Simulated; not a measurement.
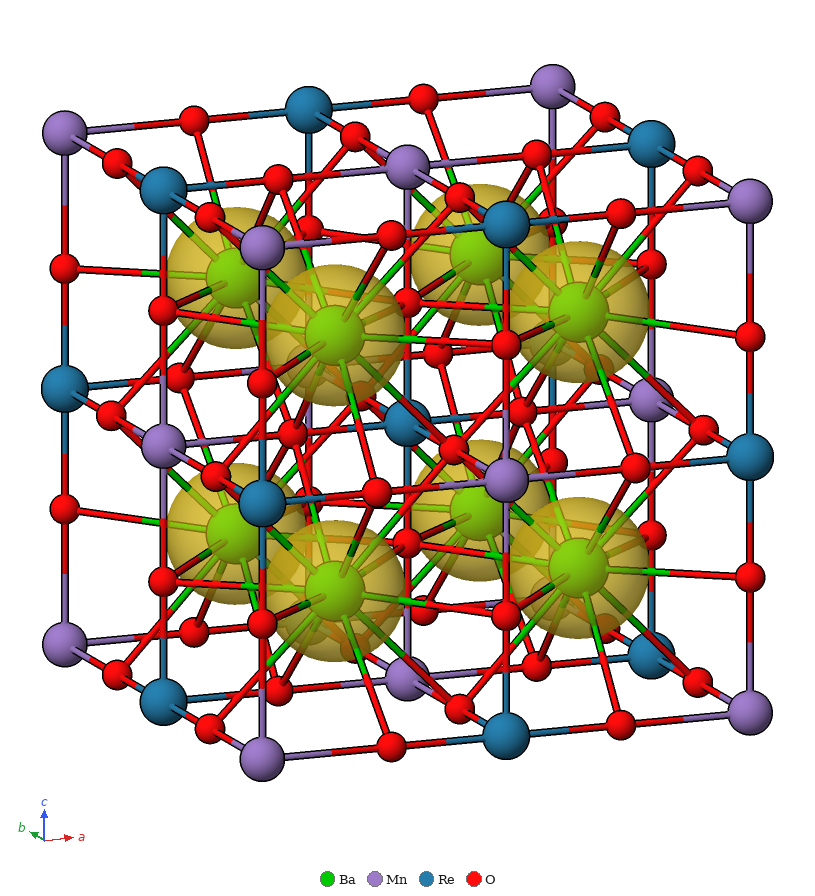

Figure 1: Ba2MnReO6. Density of the Kohn–Sham states from −12.9 to −12.0 eV about the Fermi level (a separate group of bands), scaled to one electron a cell: yellow surface at 0.03 1/Å³, in the conventional cell seen slightly off an axis.

Space group Fm-3m; not relaxed (largest force 0.4 eV/Å); the calculation finds a residual pressure of about −14 GPa at this fixed cell; spin-polarised. It comes out metallic at this level (no Hubbard term), which in such compounds can be an artefact. Net moment 4.0 μB in the 10-atom cell of the calculation; other magnetic orders weren't tried. Spin-orbit coupling, left out here, splits and shifts the levels of such heavy elements, by tenths of an eV up to several eV. The cell comes from a database of computed structures, not from a measurement.

Computed with an electronic-structure code, DFT LDA, scalar-relativistic, plane waves, PAW.

In a PAW calculation such maps are meaningful between the atoms, not at the nuclei.

```
Ba Mn Re O
1.0
     8.28857    0.00000    0.00000
     0.00000    8.28857    0.00000
     0.00000    0.00000    8.28857
Ba Mn Re O
8 4 4 24
Direct
  0.25000 0.25000 0.25000
  0.75000 0.75000 0.25000
  0.75000 0.25000 0.75000
  0.25000 0.75000 0.75000
  0.75000 0.25000 0.25000
  0.25000 0.75000 0.25000
  0.25000 0.25000 0.75000
  0.75000 0.75000 0.75000
  0.00000 0.00000 0.00000
  0.50000 0.50000 0.00000
  0.50000 0.00000 0.50000
  0.00000 0.50000 0.50000
  0.50000 0.00000 0.00000
  0.00000 0.50000 0.00000
  0.00000 0.00000 0.50000
  0.50000 0.50000 0.50000
  0.50000 0.23510 0.00000
  0.00000 0.73510 0.00000
  0.00000 0.23510 0.50000
  0.50000 0.73510 0.50000
  0.00000 0.00000 0.26490
  0.50000 0.50000 0.26490
  0.50000 0.00000 0.76490
  0.00000 0.50000 0.76490
  0.50000 0.00000 0.23510
  0.00000 0.50000 0.23510
  0.00000 0.00000 0.73510
  0.50000 0.50000 0.73510
  0.26490 0.00000 0.00000
  0.76490 0.50000 0.00000
  0.76490 0.00000 0.50000
  0.26490 0.50000 0.50000
  0.00000 0.26490 0.00000
  0.50000 0.76490 0.00000
  0.50000 0.26490 0.50000
  0.00000 0.76490 0.50000
  0.73510 0.00000 0.00000
  0.23510 0.50000 0.00000
  0.23510 0.00000 0.50000
  0.73510 0.50000 0.50000
```

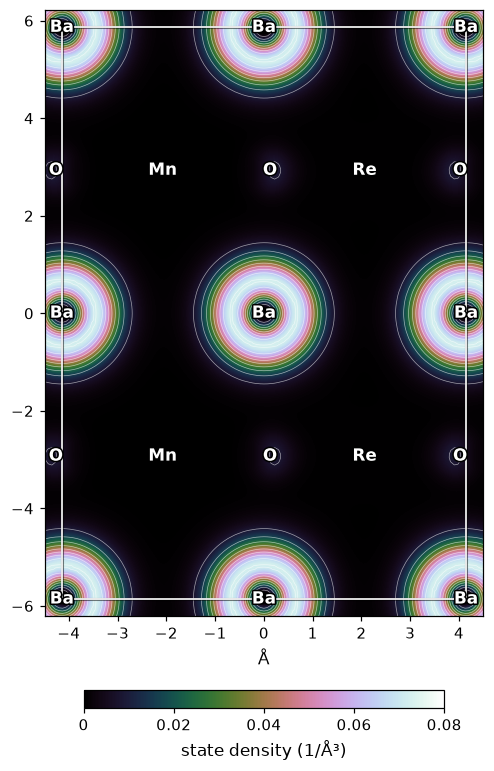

Also shown: a map on the (101) plane of the conventional cell.

What is the character of these states?

Löwdin projections on the PAW files' atomic orbitals give Ba 5p (95 %). In space (atomic cells sized by Bader volumes) the density divides as Ba about 90 %, O about 10 %, Re little and Mn little. It nearly vanishes midway along the shortest O–Re contact. It nearly vanishes midway along the shortest Mn–O contact. The group holds 12 electrons when full, in the cell of the calculation (10 atoms).

Of two timed runs behind this (inputs of 10 atoms), the shorter took 18 s of wall time and the longer 79 s, on 2 threads of Arm Neoverse N1. Launch command: `dft run input.yaml --threads 2 --pin off --max-ram 4096MiB --backend cpu --events-out ev --progress --plain --runs-dir out`. The hosts were shared, and the program was a development build.
